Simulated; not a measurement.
The cell of MgTe in space group P6_3/mmc. Source of the atomic positions: the end point of a relaxation with the program, DFT PBEsol, scalar-relativistic, plane waves, PAW.

```xyz
4
Lattice="4.1825 0.0000 0.0000 -2.0913 3.6222 0.0000 0.0000 0.0000 6.8083" Properties=species:S:1:pos:R:3 pbc="T T T"
Mg    0.0000    0.0000    3.4042
Mg    0.0000    0.0000    0.0000
Te    0.0000    2.4148    1.7021
Te    2.0913    1.2074    5.1062
```

### Take as void every point where the procrystal density (the sum of the densities of spherically averaged neutral Hartree-Fock atoms) is below 0.01 e/bohr³. From Rb on the atoms have core potentials, so only their outer electrons count. What do the voids look like?

The voids take about 11 % of the cell (11 Å³ of 103.1 Å³) and are bounded by about 38 Å² of surface per cell. They are isolated pockets that do not connect across cells.

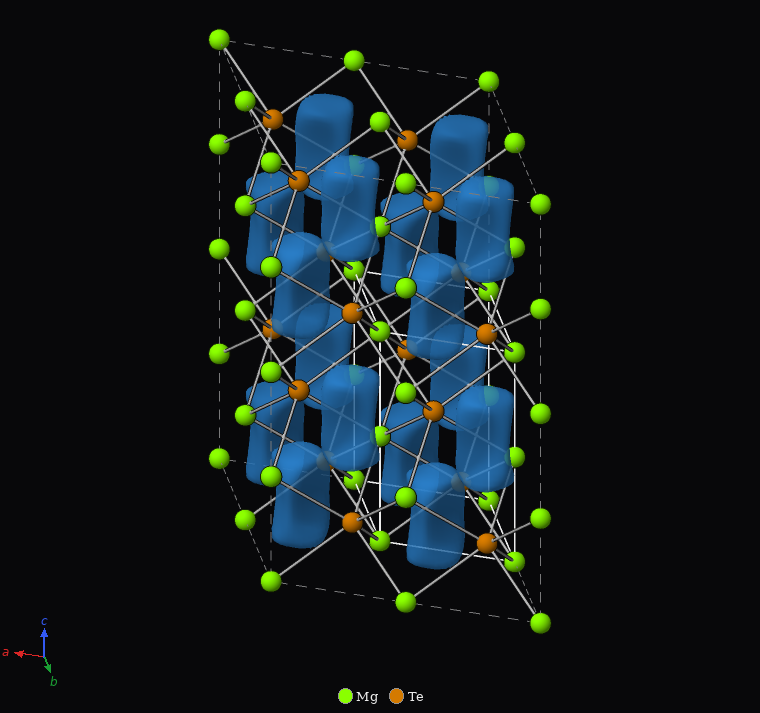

The voids drawn in 2×2×2 cells, view from a free direction. Pale faces close the region where the drawn box cuts it.

Timing: a run of the PBEsol cell relaxation behind this (4 atoms in its input) took 18 s on one thread of Arm Neoverse V1, with a peak memory of 0.38 GiB. The host was shared, so the time is rough. The program was a development build.
